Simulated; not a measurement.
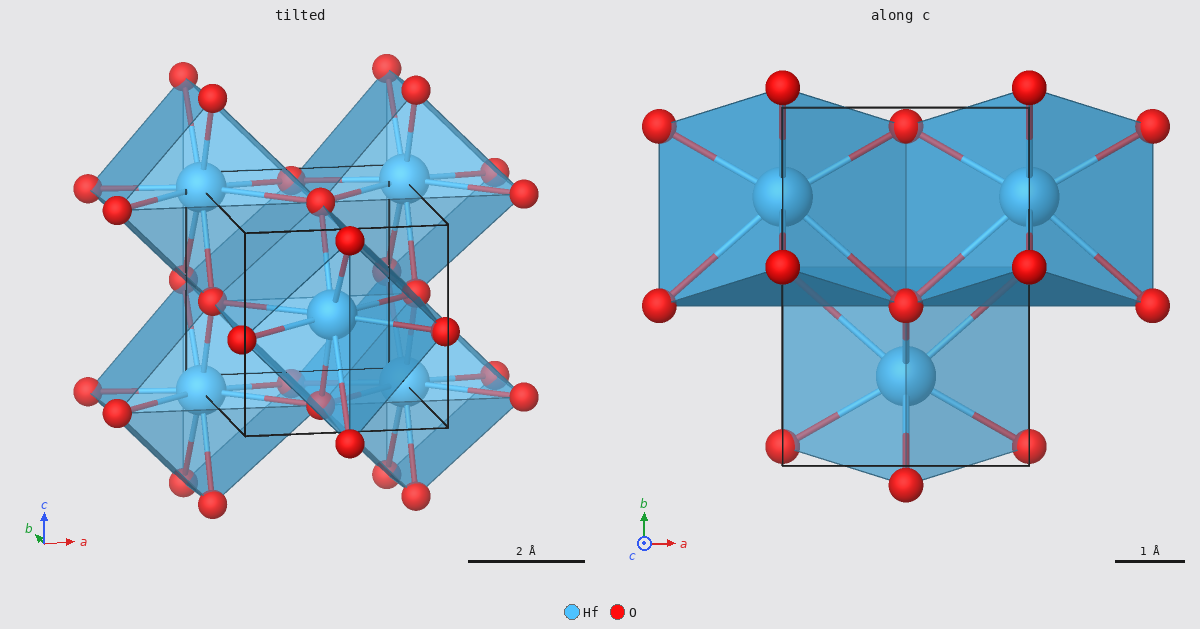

Polyhedral representation of a periodic structure, projected slightly off an axis and along the c axis. Thin lines show the conventional unit cell, with boundary atoms drawn in all their periodic places. Some neighbours outside the box are added.

HfO2, space group Pmn2_1 (No. 31), a = 3.58 Å, b = 5.20 Å, c = 3.58 Å, α = 90.00°, β = 90.00°, γ = 90.00°.

Level of theory and settings: unnamed code, DFT r2SCAN, scalar-relativistic, plane waves, PAW, plane waves up to 500 eV, k-points about 0.29 Å⁻¹ apart, Gaussian smearing of 0.05 eV, no spin polarisation.

Q: Classify it as metallic or gapped, with the value.

A: An insulator at this level, with a gap of 5.26 eV on the k-mesh (the true edges may lie between mesh points, so the gap can be somewhat smaller).

Q: What is the computed pressure?

A: The computed pressure is 0.2 GPa (compressed: it would expand). The stress isn't hydrostatic: its largest component is 1.4 GPa in size.

Its origin is a structure listed in the Materials Project. The cell was then strained or its atoms displaced on purpose. The program was used for an electronic-structure calculation on it.

Time and hardware: a run of the r2SCAN single point behind this (6 atoms in its input) took 33 s of wall time on 2 threads of Intel Xeon Platinum 8259CL (Skylake/Cascade Lake), with a peak memory of 0.58 GiB. The host was shared, and the program was a development build.
